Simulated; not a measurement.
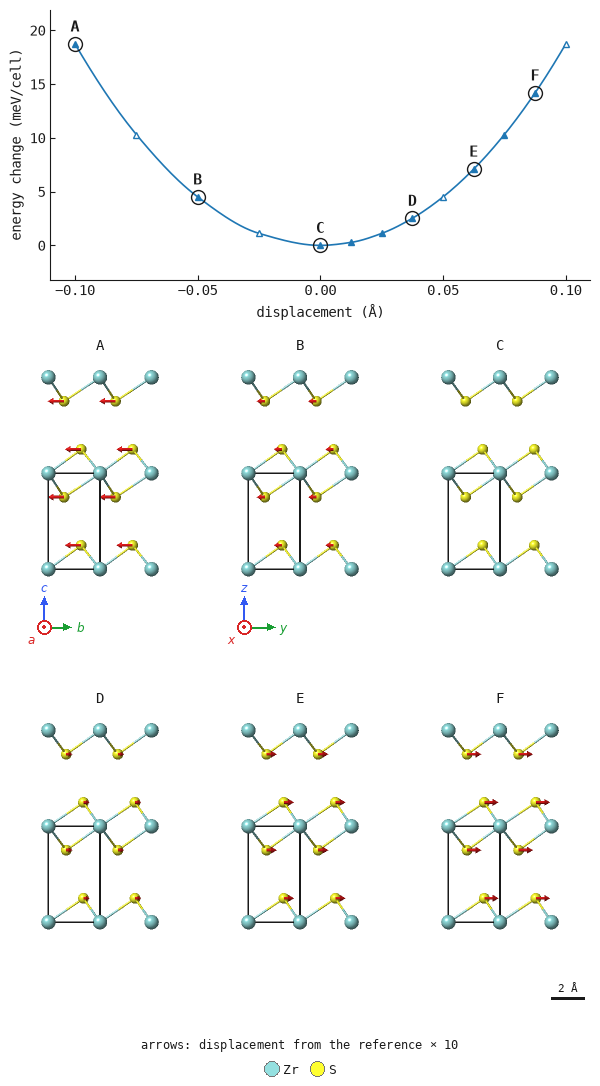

Crystalline ZrS2 (P-3m1): the whole S sublattice is shifted rigidly, along Cartesian [0 1 0], all else fixed. The lettered frames are marked on the plot. Hollow markers are points alike by symmetry, not computed again. A ball-and-stick model of the cell of the calculation, repeated 1 × 2 × 2 with one cell outlined, seen along the a axis. Red arrows: displacements from the reference.

Method: DFT PBE, scalar-relativistic, plane waves, PAW. (plane-wave cutoff 420 eV; k-point mesh 12 × 12 × 6; occupations gaussian; smearing width 0.05 eV; no spin polarisation). Energies (free energies at the smearing named) are counted from the cell as listed in its source, which wasn't relaxed.

### Describe the profile.

Of the computed points the lowest is at the displacement 0.00 Å, 0.0 meV/cell. At the ends of the scan the energy is 18.7 meV/cell (−0.10 Å) and 18.7 meV/cell (0.10 Å). The curvature at zero is about 3.6 eV/Å² per cell. The well is symmetric. At the highest point the shortest interatomic distance is 2.47 Å, against 2.55 Å in the reference. The distortion takes the space group from P-3m1 to Cm.

Limits of the set-up: layers or molecules are held without a dispersion correction, so any spacing between them is unreliable.

Run times: 9 of the runs behind this (PBE single point; inputs of 3 atoms) needed 5.5 to 36 s of wall time each (median 27 s), on one thread of Arm Neoverse V1 or Intel Xeon Platinum 8259CL (Skylake/Cascade Lake). Launch command: `dft run input.yaml --threads 1 --pin off --max-ram 2560MiB --backend cpu --events-out ev --progress --plain --runs-dir out`. The hosts were shared, and the program was a development build.
